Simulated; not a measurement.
## Run report: Fe3Si, single-point calculation (part 1 of 3)

- system: Fe3Si (Fm-3m, 8 atoms in the cell)
- method: DFT, r2SCAN, PAW, plane waves, scalar-relativistic, spin-polarised

The structure derives from an entry of the Crystallography Open Database. It belongs to a series of runs on one base structure; here: opposed moments ++++-+, plain SCF. Figures and captions count atoms from 1; the log counts them from 0 in places.

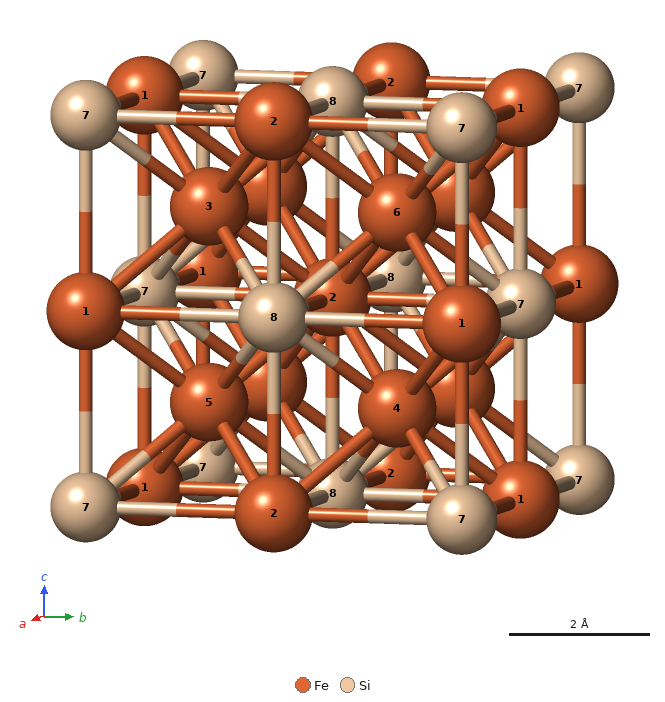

Figure 1. The input geometry (ball-and-stick view of the cell 2 times as large as that of the calculation, set on its symmetry axes, seen slightly off an axis; atoms are numbered from 1 in the order of the input). An atom can appear more than once, as a periodic image. Near neighbours in the periodic cell (some may lie outside the picture): Fe has 8 Fe at 2.45 Å and 6 Si at 2.83 Å; Fe has 4 Fe at 2.45 Å and 4 Si at 2.45 Å; Si has 14 Fe at 2.45 to 2.83 Å.

The input
```yaml
crystal:
  lattice:
    - [-2.8275, -5.655, -2.8275]
    - [-2.8275, 0.0, -2.8275]
    - [2.8275, 0.0, -2.8275]
  atoms:
    - { symbol: Fe, position: [0.0, 0.5, 0.5], spin: 4.0 }
    - { symbol: Fe, position: [0.5, 0.5, 0.0], spin: 4.0 }
    - { symbol: Fe, position: [0.75, 0.75, 0.0], spin: 4.0 }
    - { symbol: Fe, position: [0.25, 0.75, 0.5], spin: 4.0 }
    - { symbol: Fe, position: [0.75, 0.25, 0.5], spin: -4.0 }
    - { symbol: Fe, position: [0.25, 0.25, 0.0], spin: 4.0 }
    - { symbol: Si, position: [0.0, 0.0, 0.0] }
    - { symbol: Si, position: [0.5, 0.0, 0.5] }
magnetization:
  spin_polarized: true
hamiltonian:
  xc: r2scan
  pseudopotentials: { kind: paw }
basis:
  ecutwfc: 500
kpoints:
  mp_grid: { grid: [3, 5, 4] }
scf:
  occupations: { method: gaussian, width: 0.1 }
  lower_state_search: "off"
output:
  forces: true
  stress: true
```

Run as:
```bash
dft run input.yaml --threads 2 --pin off --max-ram 5120MiB --backend cpu --events-out ev --progress --plain --runs-dir out
```

Output
```
Warning: crystal.symmetry: narrowed to the stabiliser of the k-point mesh — unitary ops 8 → 2; excluded 6 operations that carry a point of the 3×5×4 mesh (shift [0, 0, 0]) off the mesh (the run samples exactly the mesh kpoints.mp_grid names, as under crystal.symmetry.detect: false, and its converged state has the mesh's symmetry, not the crystal's; ε∞, the Born charges and the force constants of a linear response (`dielectric:` by the response, `phonons.method: dfpt`) are averaged over those of the crystal's operations that the state keeps within a tolerance, where `mesh_tensors`, `unaveraged_element` or `gamma_mean_max_change_ev_ang2` stands beside them; a row that `dielectric.field_direction` solves alone is averaged likewise, with nothing beside; a Γ-centred mesh of equal divisions is mapped onto itself by every operation and keeps the whole group, as does a half-shifted one under kpoints.further_shifts: images)
Engine: dft, aarch64-unknown-linux-gnu
Pseudopotentials: kind: paw
Pseudopotential: Fe, paw, valence charge 16, recommended cutoff 500 eV (meta_gga), Fe.paw
Pseudopotential: Si, paw, valence charge 4, recommended cutoff 500 eV (meta_gga), Si.paw
Functional definition: r2SCAN
  parameter k0 = 0.174
  parameter k1 = 0.065
  parameter a1 = 4.9479
  exchange = r2scan_x(k0 = k0, k1 = k1, a1 = a1)
  correlation = r2scan_c
Crystal: 8 atoms, lattice volume = 90.421 Å³
Basis set: ecut = 500 eV, 2301 PW (Γ), exchange–correlation on 216×120×120 points (64 copies of the dense FFT grid, shifted against one another)
Bands: 77, of which v1, the nominal top of the filled ones, is band 52 counted from 1 (51 counted from 0)
Symmetry: 2 space group operations
k-points: 24 of 60 (time reversal used)
Non-local potential: Fe, projectors of the file, l = 0: 3, l = 1: 2, l = 2: 3, l = 3: 1
Non-local potential: Si, projectors of the file, l = 0: 2, l = 1: 2, l = 2: 2
PAW form: soft (Blöchl's): semilocal exchange-correlation on the pseudo side does not see the compensation charge
PAW frozen core: Fe, regenerated for the run's functional (the file was generated under x = pbe(κ = 0.804, μ = 0.2195149727645171), c = pbe(β = 0.06672455060314922))
PAW frozen core: Si, regenerated for the run's functional (the file was generated under x = pbe(κ = 0.804, μ = 0.2195149727645171), c = pbe(β = 0.06672455060314922))
PAW one-centre angular grid: Fe, 590 points (default); XC on 160 Gauss nodes
PAW one-centre angular grid: Si, 302 points (default); XC on 160 Gauss nodes
Initial density: superposition of atomic densities (chi_scale 0.1, normalization cell)
Starting moments: Σ|m| = 24 μB on 6 of 8 sites
Initial wavefunctions: pseudopotential atomic-orbital guess
Functional: x = r2scan, c = r2scan; τ floored in thin density (d = 2e-4 eV/Å³)
iter 1 solved again at ethr=1.91e-3 eV; its pass at ethr=3.10e-3 eV (dr2=1.99e0 eV) is discarded
```

The run behind this (8 atoms in its input) took 6.9 min of wall time on 2 threads of Arm Neoverse V2, with a peak memory of 1.5 GiB. The host was shared with other jobs. The program was a development build.
